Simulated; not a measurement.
Structure data:

```xyz
12
Lattice="3.5923 0.0000 0.0000 0.0000 5.9463 0.0000 0.0000 0.0000 26.4069" Properties=species:S:1:pos:R:3 pbc="T T T"
S     0.0000    1.1700    7.2845
Hf    1.7961    0.2523    8.6125
S     0.0000    4.5758    9.5352
S     1.7961    1.5202   10.6776
Hf    0.0000    5.8894   11.6414
S     1.7961    4.4919   12.6981
S     0.0000    1.4544   13.7089
Hf    1.7961    0.0570   14.7655
S     0.0000    4.4261   15.7294
S     1.7961    1.3705   16.8717
Hf    0.0000    5.6941   17.7944
S     1.7961    4.7763   19.1225
```

**Give a crystallographic description of this input.**

The material is HfS2. Counting shared atoms by their share gives 4 Hf, 8 S, or 12 atoms. Hf takes two kinds of site: two a cell with five S at 2.42 to 2.59 Å; two a cell with six S in an octahedral arrangement at 2.48 to 2.58 Å. Not all metal-metal contacts are counted. The bonds build HfS2 chains along [100].

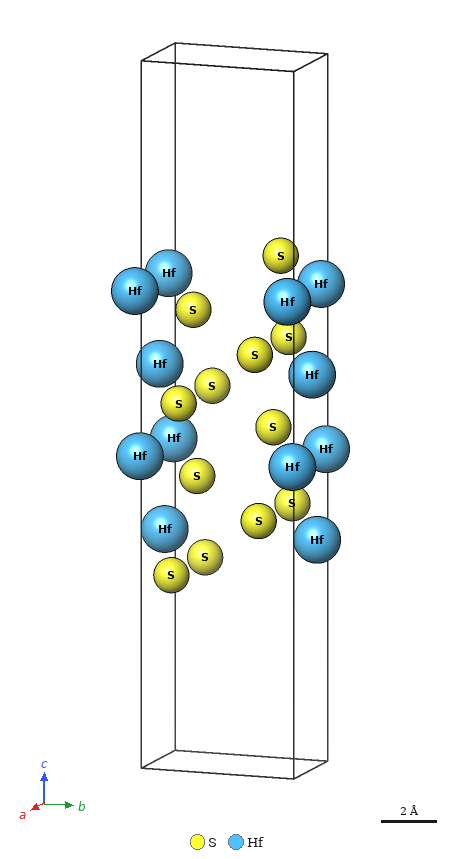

Spheres-only drawing of the structure, looking slightly off an axis. The parallelepiped is the simulation cell.

The model was built from a structure listed in the Materials Project, from which, or from its relaxed cell, a slab was cut. The atoms were relaxed in a fixed cell with the program, DFT PBEsol, scalar-relativistic, plane waves, PAW.

Run time: the PBEsol relaxation behind this (12 atoms in its input) took 4.3 min of wall time on one thread of Intel Xeon 6975P-C (Granite Rapids), with a peak memory of 0.95 GiB. The command was `dft run input.yaml --threads 1 --pin off --max-ram 2560MiB --backend cpu --events-out ev --progress --plain --runs-dir out`. The host was shared, so the time is rough. The program was a development build.
